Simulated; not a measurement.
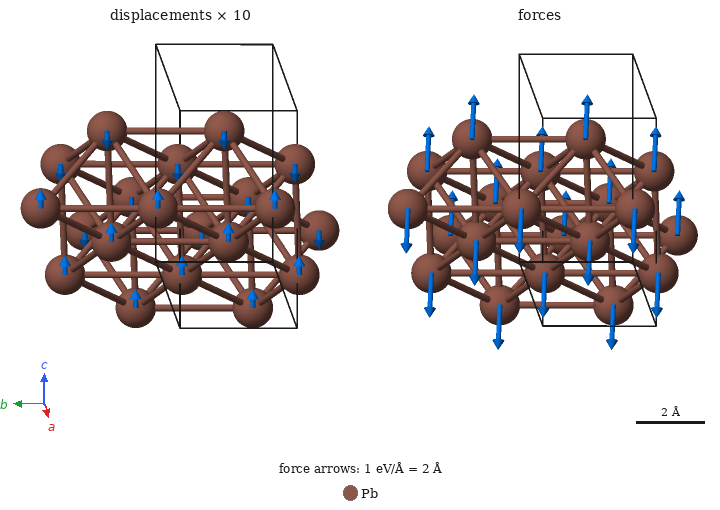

Left: a symmetric starting cell of Pb, with blue arrows for the displacements applied to it (without the part that the change of the cell carries along). Right: the displaced structure with the computed forces. Besides, the cell is strained by −3.1 % along b, −3.2 % along a, −4.6 % along [1 0 3] (volume −10.5 %). A ball-and-stick model of the conventional cell (2 times the calculation's cell), repeated 2 × 2 × 1 with one cell outlined, seen from a free direction. Lengths and directions refer to the drawn axes.

Method: DFT r2SCAN, scalar-relativistic, plane waves, PAW. Set-up: plane-wave cutoff 500 eV; k-point mesh 14 × 14 × 8; occupations gaussian; smearing width 0.1 eV; no spin polarisation.

Where do the forces point?

Atoms are displaced by 0.06 Å relative to the cell. No relaxation follows. The starting cell wasn't computed here and needn't be at equilibrium, so the pressure needn't be due to the change alone. The pressure is 6.8 GPa (not all of it need come from the change, since the unchanged cell can be under pressure at this level too). The principal stresses (compression positive) are 8.6 GPa along [1 0 3], 6.0 GPa along a, 5.8 GPa along b. The largest forces, 0.7 eV/Å, act on 2 Pb atoms of the calculation's cell. The forces mostly point back along the displacements (cosine −0.91). Near-neighbour distances before and after: Pb–Pb 3.449 → 3.193 Å, Pb–Pb 3.408 → 3.201 Å, Pb–Pb 3.505 → 3.393 to 3.396 Å, Pb–Pb 3.337 → 3.287 Å. The space group stays C2/m (No. 12).

The r2SCAN single point behind this (2 atoms in its input) took 1.9 min on one thread (processor not recorded). Launch command: `dft run input.yaml --threads 1 --pin off --max-ram 1331MiB --backend cpu --events-out ev --progress --plain --runs-dir out`. The program was a development build.
